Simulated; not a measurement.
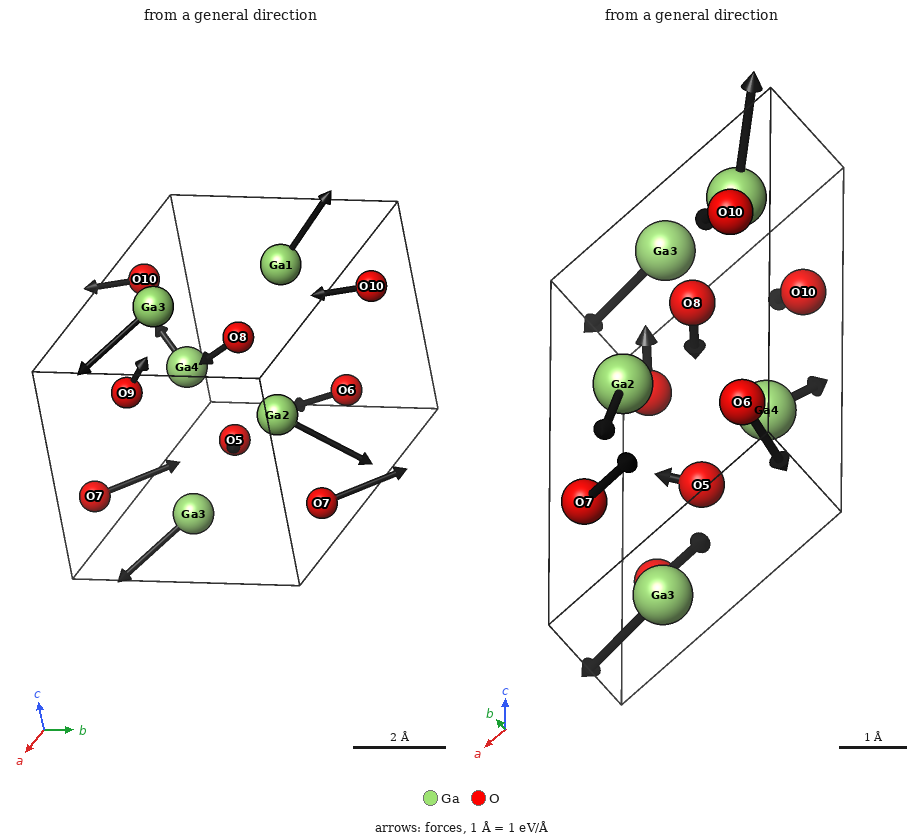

Crystal structure, spheres-only style, seen from two general directions. One cell (the run's own, in a reduced setting) is outlined, and atoms on its boundary appear in each equivalent place. The arrows are the computed forces on the atoms.

System: Ga2O3. Method: DFT PBE, scalar-relativistic, plane waves, PAW; a kinetic-energy cutoff of 420 eV, k-points about 0.25 Å⁻¹ apart, Gaussian smearing of 0.05 eV, no spin polarisation.

Is the structure at a minimum of the energy?

No. The atoms still feel forces of up to about 1.9 eV/Å, far above a usual threshold of 0.01 to 0.03 eV/Å.

The model was built from a structure as deposited in the Crystallography Open Database. The cell was then strained or its atoms displaced on purpose. It was run through an electronic-structure code as a DFT input.

The PBE single point behind this (10 atoms in its input) took 59 s (wall time) on 2 threads of Intel Xeon at 2.5 GHz (Skylake/Cascade Lake), with a peak memory of 0.72 GiB. The host was shared with other jobs. The program was a development build.
